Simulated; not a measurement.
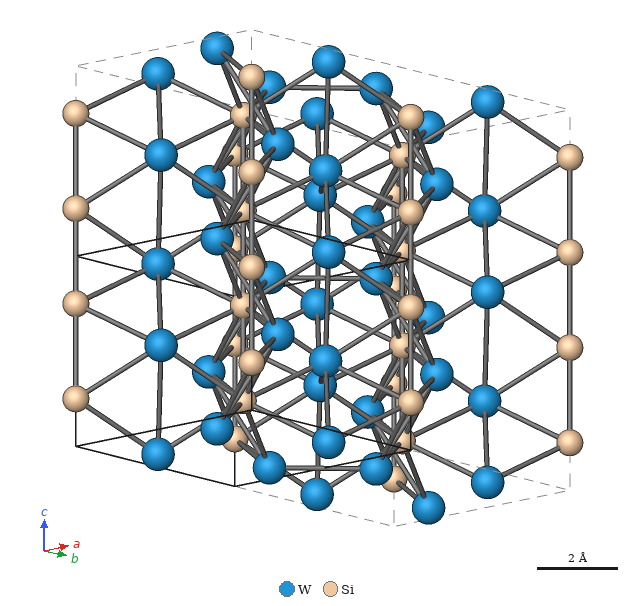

Shown here is a ball-and-stick view of the crystal, taken from a general direction. The picture spans 1×2×2 cells, one conventional unit cell being drawn with solid lines.

Summary of the structure:

- Chemical formula SiW₂.
- The atoms follow space group I4/mcm (No. 140); the Bravais lattice is body-centred tetragonal.
- It has 12 atoms to the cell (4 Si, 8 W).
- The coordination, counted out to bonding distance, is Si 10 and W 7. Some metal-metal contacts may not be counted.

The structure comes from a structure listed in the Materials Project, with elements exchanged, so it need not be a known form of the compound. What is shown is the relaxed result from the program, DFT PBEsol, scalar-relativistic, plane waves, PAW.

Run time: a run of the PBEsol cell relaxation behind this (6 atoms in its input) took 45 s on one thread of Intel Xeon 6975P-C (Granite Rapids), with a peak memory of 0.61 GiB. The host was shared, so the time is rough. The program was a development build.
